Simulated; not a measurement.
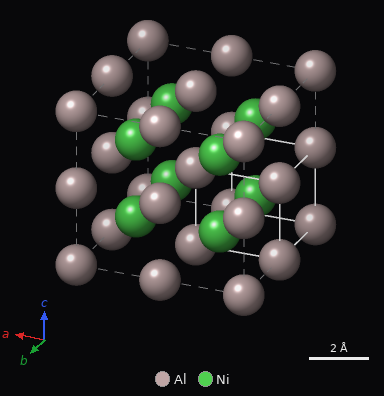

The structure above is drawn in spheres-only style and viewed from a general direction. The solid box is one simulation cell, and 2×2×2 cells are shown.

Input deck:
```yaml
crystal:
  lattice:
    - [3.1100647975, 0.0, 0.0]
    - [0.0, 3.1100647975, 0.0]
    - [0.0, 0.0, 2.8930835326]
  atoms:
    - { symbol: Al, position: [0.0, 0.0, 0.0] }
    - { symbol: Ni, position: [0.5, 0.5, 0.5] }
basis:
  ecutwfc: 420
kpoints:
  mp_grid: { grid: [20, 20, 20] }
hamiltonian:
  xc: pbe
scf:
  occupations: { method: gaussian, width: 0.15 }
output:
  forces: true
  stress: true
  eigenvalues: true
```
Run as:
```sh
dft run input.yaml --threads 1 --pin off --max-ram 2560MiB --backend cpu --events-out ev --progress --plain --runs-dir out
```

The calculation used DFT PBE, scalar-relativistic, plane waves, PAW, with E_cut = 420 eV, k-grid 20×20×20, Gaussian smearing of 0.15 eV, no spin polarisation (a spin-restricted run, not always the ground state).

> What is the band gap, if any?

No gap: in this calculation bands cross the Fermi level.

> Give the pressure and its sign.

The computed pressure is -16.5 GPa (stretched: it would shrink). The stress isn't hydrostatic: its largest component is 17.8 GPa in size.

The model was built from a structure as deposited in the Crystallography Open Database. The cell was then strained or its atoms displaced on purpose. It was run through an electronic-structure code as a DFT input.

At this level of theory the cell isn't at rest (stretched, at -17 GPa), so its distances can differ from those at equilibrium, the more so the softer the solid.

Run time: the PBE single point behind this (2 atoms in its input) took 4.5 s of wall time on one thread of AMD EPYC 9R45 (Zen 5), with a peak memory of 0.59 GiB. The host was shared with other jobs. The program was a development build.
